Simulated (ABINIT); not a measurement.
Run report: Al2Au, optical-spectrum calculation (part 2 of 2)

Continued. System: Al2Au (Fm-3m, 3 atoms in the cell). Method: Kohn-Sham DFT of a periodic cell, PBEsol, PseudoDojo NC SR PBEsol v0.4.1 standard, no spin polarisation (ABINIT 10.8.3); cutoff 870.76 eV, 8×8×8 k-mesh, Gaussian smearing of 0.2 eV. The structure derives from an entry of the Crystallography Open Database.

Geometry of the input (Å; fractional positions):
```
0.0000  3.0000  3.0000
3.0000  0.0000  3.0000
3.0000  3.0000  0.0000
Au 0.0000  0.0000  0.0000
Al 0.7500  0.7500  0.7500
Al 0.2500  0.2500  0.2500
```

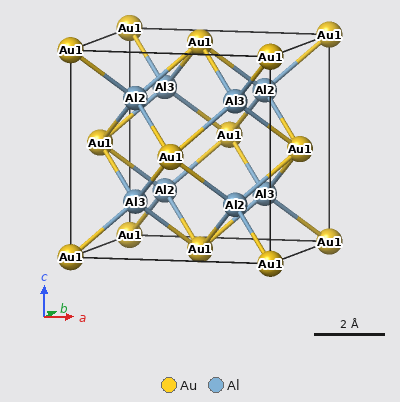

*The input geometry (ball-and-stick view of the cell 4 times as large as that of the calculation, set on its symmetry axes, seen slightly off an axis; atoms are numbered from 1 in the order of the input). An atom can appear more than once, as a periodic image.*

**Output, continued**
```
--- !ResultsGS
iteration_state: {dtset: 1, }
comment   : Summary of ground state results
lattice_vectors:
- [  0.0000000,   5.6691784,   5.6691784, ]
- [  5.6691784,   0.0000000,   5.6691784, ]
- [  5.6691784,   5.6691784,   0.0000000, ]
lattice_lengths: [   8.01743,    8.01743,    8.01743, ]
lattice_angles: [ 60.000,  60.000,  60.000, ] # degrees, (23, 13, 12)
lattice_volume:   3.6441006E+02
convergence: {deltae:  1.091E-11, res2:  3.262E-14, residm:  1.098E-04, diffor: null, }
etotal    :  -1.52111821E+02
entropy   :   0.00000000E+00
fermie    :   3.19181655E-01
cartesian_stress_tensor: # hartree/bohr^3
- [  1.69853193E-05,   0.00000000E+00,   0.00000000E+00, ]
- [  0.00000000E+00,   1.69853193E-05,   0.00000000E+00, ]
- [  0.00000000E+00,   0.00000000E+00,   1.69853193E-05, ]
pressure_GPa:  -4.9973E-01
xred      :
- [  0.0000E+00,   0.0000E+00,   0.0000E+00, Au]
- [  7.5000E-01,   7.5000E-01,   7.5000E-01, Al]
- [  2.5000E-01,   2.5000E-01,   2.5000E-01, Al]
cartesian_forces: # hartree/bohr
- [  1.85532095E-31,  -6.18440316E-32,   6.18440316E-32, ]
- [ -3.71064190E-31,   1.23688063E-31,  -1.23688063E-31, ]
- [  1.85532095E-31,  -6.18440316E-32,   6.18440316E-32, ]
force_length_stats: {min:   2.05113448E-31, max:   4.10226897E-31, mean:   2.73484598E-31, }
...

 Integrated electronic density in atomic spheres:
 ------------------------------------------------
 Atom  Sphere_radius  Integrated_density
    1        2.00000         15.55283098
    2        2.00000          0.86186654
    3        2.00000          0.86186654
================================================================================

 ----iterations are completed or convergence reached----

 Mean square residual over all n,k,spin=   39.889E-08; max=  10.981E-05
 reduced coordinates (array xred) for    3 atoms
       0.000000000000      0.000000000000      0.000000000000
       0.750000000000      0.750000000000      0.750000000000
       0.250000000000      0.250000000000      0.250000000000
 rms dE/dt=  1.5680E-30; max dE/dt=  4.2073E-30; dE/dt below (all hartree)
    1       0.000000000000      0.000000000000      0.000000000000
    2       0.000000000000      0.000000000000      0.000000000000
    3       0.000000000000      0.000000000000      0.000000000000

 cartesian coordinates (angstrom) at end:
    1      0.00000000000000     0.00000000000000     0.00000000000000
    2      4.50000000006516     4.50000000006515     4.50000000006516
    3      1.50000000002172     1.50000000002172     1.50000000002172

 cartesian forces (hartree/bohr) at end:
    1      0.00000000000000    -0.00000000000000     0.00000000000000
    2     -0.00000000000000     0.00000000000000    -0.00000000000000
    3      0.00000000000000    -0.00000000000000     0.00000000000000
 frms,max,avg= 1.6747443E-31 3.7106419E-31   0.000E+00  0.000E+00  0.000E+00 h/b

 cartesian forces (eV/Angstrom) at end:
    1      0.00000000000000    -0.00000000000000     0.00000000000000
    2     -0.00000000000000     0.00000000000000    -0.00000000000000
    3      0.00000000000000    -0.00000000000000     0.00000000000000
 frms,max,avg= 8.6118814E-30 1.9080888E-29   0.000E+00  0.000E+00  0.000E+00 e/A
 length scales=  8.017428949252  8.017428949252  8.017428949252 bohr
              =  4.242640687100  4.242640687100  4.242640687100 angstroms
 Fermi (or HOMO) energy (hartree) =   0.31918   Average Vxc (hartree)=  -0.39480
 Eigenvalues (hartree) for nkpt=  60  k points:
 kpt#   1, nband= 17, wtk=  0.01172, kpt= -0.0625 -0.1250  0.0000 (reduced coord)
  -3.62704   -1.83612   -1.83611   -1.83611   -0.06339    0.07296    0.07747    0.07754
   0.10953    0.11178    0.35507    0.38323    0.39440    0.41550    0.47383    0.49075
   0.51067
      occupation numbers for kpt#   1
   2.00000    2.00000    2.00000    2.00000    2.00000    2.00000    2.00000    2.00000
   2.00000    2.00000    0.00000    0.00000    0.00000    0.00000    0.00000    0.00000
   0.00000
 prteigrs : prtvol=0 or 1, do not print more k-points.

--- !EnergyTerms
iteration_state     : {dtset: 1, }
comment             : Components of total free energy in Hartree
kinetic             :  4.39078087351582E+01
hartree             :  4.61892449637051E+01
xc                  : -2.72807054467158E+01
Ewald energy        : -8.55555774527334E+01
psp_core            :  2.30437330470113E+00
local_psp           : -1.34942763406359E+02
non_local_psp       :  3.26666285486418E+00
internal            : -1.52110956447380E+02
'-kT*entropy'       : -8.64824615635535E-04
total_energy        : -1.52111821271996E+02
total_energy_eV     : -4.13917352121190E+03
band_energy         : -1.61825983265299E+01
...

 Cartesian components of stress tensor (hartree/bohr^3)
  sigma(1 1)=  1.69853193E-05  sigma(3 2)=  0.00000000E+00
  sigma(2 2)=  1.69853193E-05  sigma(3 1)=  0.00000000E+00
  sigma(3 3)=  1.69853193E-05  sigma(2 1)=  0.00000000E+00

-Cartesian components of stress tensor (GPa)         [Pressure= -4.9973E-01 GPa]
- sigma(1 1)=  4.99725347E-01  sigma(3 2)=  0.00000000E+00
- sigma(2 2)=  4.99725347E-01  sigma(3 1)=  0.00000000E+00
- sigma(3 3)=  4.99725347E-01  sigma(2 1)=  0.00000000E+00

================================================================================
== DATASET  2 ==================================================================

--- !DatasetInfo
iteration_state: {dtset: 2, }
dimensions: {natom: 3, nkpt: 60, mband: 22, nsppol: 1, nspinor: 1, nspden: 1, mpw: 3172, }
cutoff_energies: {ecut:  32.0, pawecutdg:  -1.0, }
electrons: {nelect:   2.50000000E+01, charge:   0.00000000E+00, occopt:   7.00000000E+00, tsmear:   7.34986444E-03, }
meta: {optdriver: 0, ionmov: 0, optcell: 0, iscf: -3, paral_kgb: 0, }
...

 mkfilename : getden/=0, take file _DEN from output of DATASET   1.

 Real(R)+Recip(G) space primitive vectors, cartesian coordinates (Bohr,Bohr^-1):
 R(1)=  0.0000000  5.6691784  5.6691784  G(1)= -0.0881962  0.0881962  0.0881962
 R(2)=  5.6691784  0.0000000  5.6691784  G(2)=  0.0881962 -0.0881962  0.0881962
 R(3)=  5.6691784  5.6691784  0.0000000  G(3)=  0.0881962  0.0881962 -0.0881962
 Unit cell volume ucvol=  3.6441006E+02 bohr^3
 Angles (23,13,12)=  6.00000000E+01  6.00000000E+01  6.00000000E+01 degrees

 getcut: wavevector=  0.0000  0.0000  0.0000  ngfft=  45  45  45
         ecut(hartree)=     32.000   => boxcut(ratio)=   2.15515
--------------------------------------------------------------------------------

================================================================================

--- !BeginCycle
iteration_state: {dtset: 2, }
solver: {iscf: -3, nstep: 120, nline: 4, wfoptalg: 0, }
tolerances: {tolwfr: 1.00E-12, }
...

     iter   Etot(hartree)      deltaE(h)  residm     vres2
 Non-SCF case, kpt    1 ( -0.06250 -0.12500  0.00000), residuals and eigenvalues=
  9.49E-13  4.63E-13  7.18E-13  8.04E-13  8.17E-13  7.15E-13  8.64E-13  1.69E-13
  4.96E-13  4.40E-13  3.01E-13  9.59E-13  9.83E-13  5.65E-13  4.15E-13  8.95E-13
  8.36E-13  6.84E-13  3.70E-13  6.40E-13  1.13E-08  7.93E-07
 -3.6270E+00 -1.8361E+00 -1.8361E+00 -1.8361E+00 -6.3392E-02  7.2964E-02
  7.7465E-02  7.7540E-02  1.0953E-01  1.1178E-01  3.5507E-01  3.8323E-01
  3.9440E-01  4.1550E-01  4.7383E-01  4.9075E-01  5.1039E-01  5.1618E-01
  5.2831E-01  5.2979E-01  6.0358E-01  6.2971E-01
 prteigrs : prtvol=0 or 1, do not print more k-points.

--- !ResultsGS
iteration_state: {dtset: 2, }
comment   : Summary of ground state results
lattice_vectors:
- [  0.0000000,   5.6691784,   5.6691784, ]
- [  5.6691784,   0.0000000,   5.6691784, ]
- [  5.6691784,   5.6691784,   0.0000000, ]
lattice_lengths: [   8.01743,    8.01743,    8.01743, ]
lattice_angles: [ 60.000,  60.000,  60.000, ] # degrees, (23, 13, 12)
lattice_volume:   3.6441006E+02
convergence: {deltae:  0.000E+00, res2:  0.000E+00, residm:  9.999E-13, diffor:  0.000E+00, }
etotal    :  -1.52111821E+02
entropy   :   0.00000000E+00
fermie    :   3.19181656E-01
cartesian_stress_tensor: null
pressure_GPa: null
xred      :
- [  0.0000E+00,   0.0000E+00,   0.0000E+00, Au]
- [  7.5000E-01,   7.5000E-01,   7.5000E-01, Al]
- [  2.5000E-01,   2.5000E-01,   2.5000E-01, Al]
cartesian_forces: null
force_length_stats: {min: null, max: null, mean: null, }
...

 Integrated electronic density in atomic spheres:
 ------------------------------------------------
 Atom  Sphere_radius  Integrated_density
    1        2.00000         15.55283107
    2        2.00000          0.86186653
    3        2.00000          0.86186653
================================================================================

 ----iterations are completed or convergence reached----

 Mean square residual over all n,k,spin=   48.500E-14; max=  99.988E-14
 reduced coordinates (array xred) for    3 atoms
       0.000000000000      0.000000000000      0.000000000000
       0.750000000000      0.750000000000      0.750000000000
       0.250000000000      0.250000000000      0.250000000000

 cartesian coordinates (angstrom) at end:
    1      0.00000000000000     0.00000000000000     0.00000000000000
    2      4.50000000006516     4.50000000006515     4.50000000006516
    3      1.50000000002172     1.50000000002172     1.50000000002172
 length scales=  8.017428949252  8.017428949252  8.017428949252 bohr
              =  4.242640687100  4.242640687100  4.242640687100 angstroms
 Eigenvalues (hartree) for nkpt=  60  k points:
 kpt#   1, nband= 22, wtk=  0.01172, kpt= -0.0625 -0.1250  0.0000 (reduced coord)
  -3.62704   -1.83612   -1.83611   -1.83611   -0.06339    0.07296    0.07747    0.07754
   0.10953    0.11178    0.35507    0.38323    0.39440    0.41550    0.47383    0.49075
   0.51039    0.51618    0.52831    0.52979    0.60358    0.62971
      occupation numbers for kpt#   1
   2.00000    2.00000    2.00000    2.00000    2.00000    2.00000    2.00000    2.00000
   2.00000    2.00000    0.00000    0.00000    0.00000    0.00000    0.00000    0.00000
   0.00000    0.00000    0.00000    0.00000    0.00000    0.00000
 prteigrs : prtvol=0 or 1, do not print more k-points.

--- !EnergyTerms
iteration_state     : {dtset: 2, }
comment             : Components of total free energy in Hartree
kinetic             :  4.39078088950246E+01
hartree             :  4.61892449637051E+01
xc                  : -2.72807054467158E+01
Ewald energy        : -8.55555774527334E+01
psp_core            :  2.30437330470113E+00
local_psp           : -1.34942763406359E+02
non_local_psp       :  3.26666292152279E+00
internal            : -1.52110956220855E+02
'-kT*entropy'       : -8.64824616007608E-04
total_energy        : -1.52111821045471E+02
...

--- !EnergyTermsDC
iteration_state     : {dtset: 2, }
comment             : '"Double-counting" decomposition of free energy'
band_energy         : -1.61825983337469E+01
Ewald energy        : -8.55555774527334E+01
psp_core            :  2.30437330470113E+00
xc_dc               : -5.26771539656110E+01
internal            : -1.52110956447390E+02
'-kT*entropy'       : -8.64824616007608E-04
total_energy_dc     : -1.52111821272006E+02
...

================================================================================
== DATASET  3 ==================================================================

--- !DatasetInfo
iteration_state: {dtset: 3, }
dimensions: {natom: 3, nkpt: 60, mband: 18, nsppol: 1, nspinor: 1, nspden: 1, mpw: 3172, }
cutoff_energies: {ecut:  32.0, pawecutdg:  -1.0, }
electrons: {nelect:   2.50000000E+01, charge:   0.00000000E+00, occopt:   7.00000000E+00, tsmear:   7.34986444E-03, }
meta: {optdriver: 8, wfk_task: 7, }
...

 mkfilename : getwfk/=0, take file _WFK from output of DATASET   2.

--------------------------------------------------------------------------------

 Computation of velocity matrix elements (DDK)

 Parameters extracted from the Abinit header:
    ecut:     32.0
    nkpt:    2048
    mband:   22
    nsppol:  1
    nspinor: 1
    useylm:  0
    inclvkb: 2
    bmin: 1, bmax: 22
    Computing diagonal and off-diagonal matrix elements
    Between band index bmin: 1, bmax: 22

== END DATASET(S) ==============================================================
================================================================================

 -outvars: echo values of variables after computation  --------
            acell      8.0174289493E+00  8.0174289493E+00  8.0174289493E+00 Bohr
           etotal1    -1.5211182127E+02
           etotal2    -1.5211182127E+02
           etotal3     0.0000000000E+00
            fcart1     1.8553209481E-31 -6.1844031604E-32  6.1844031604E-32
                      -3.7106418962E-31  1.2368806321E-31 -1.2368806321E-31
                       1.8553209481E-31 -6.1844031604E-32  6.1844031604E-32
            fcart3     0.0000000000E+00  0.0000000000E+00  0.0000000000E+00
                       0.0000000000E+00  0.0000000000E+00  0.0000000000E+00
                       0.0000000000E+00  0.0000000000E+00  0.0000000000E+00
            rprim      0.0000000000E+00  7.0710678120E-01  7.0710678120E-01
                       7.0710678120E-01  0.0000000000E+00  7.0710678120E-01
                       7.0710678120E-01  7.0710678120E-01  0.0000000000E+00
           strten1     1.6985319312E-05  1.6985319312E-05  1.6985319312E-05
                       0.0000000000E+00  0.0000000000E+00  0.0000000000E+00
           strten3     0.0000000000E+00  0.0000000000E+00  0.0000000000E+00
                       0.0000000000E+00  0.0000000000E+00  0.0000000000E+00
           xangst      0.0000000000E+00  0.0000000000E+00  0.0000000000E+00
                       4.5000000001E+00  4.5000000001E+00  4.5000000001E+00
                       1.5000000000E+00  1.5000000000E+00  1.5000000000E+00
             xred      0.0000000000E+00  0.0000000000E+00  0.0000000000E+00
                       7.5000000000E-01  7.5000000000E-01  7.5000000000E-01
                       2.5000000000E-01  2.5000000000E-01  2.5000000000E-01
 Calculation completed.
```

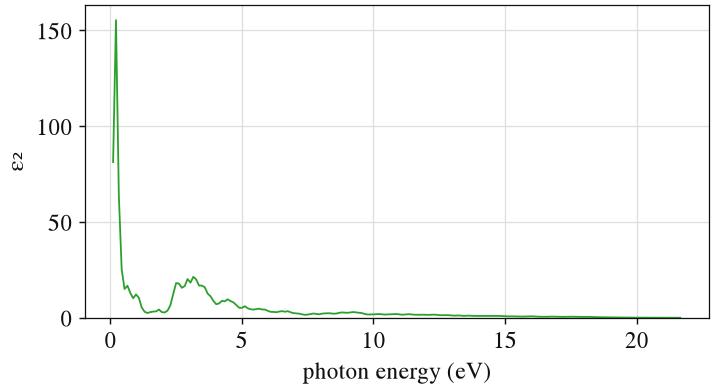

*Imaginary part of the dielectric function (first component that the program prints).*

The highest peak, 155.4, lies at 0.22 eV.

**Summary**

| quantity | value |
| --- | --- |
| outcome | converged |
| space group (tolerance 0.01 Å) | Fm-3m (225) |
| electrons treated | 25 |
| free energy | −4139.1735 eV |
| Fermi energy | 8.685 eV |
| pressure | −0.50 GPa |
| largest force (length of the vector) | under 0.001 eV/Å |
| hardware | 1 thread of Arm Neoverse V2, 24 GiB of memory available, shared host |

Points of doubt noted for this run: cutoff too low for stress; no intraband term. Spin–orbit coupling is left out, which matters for Au.
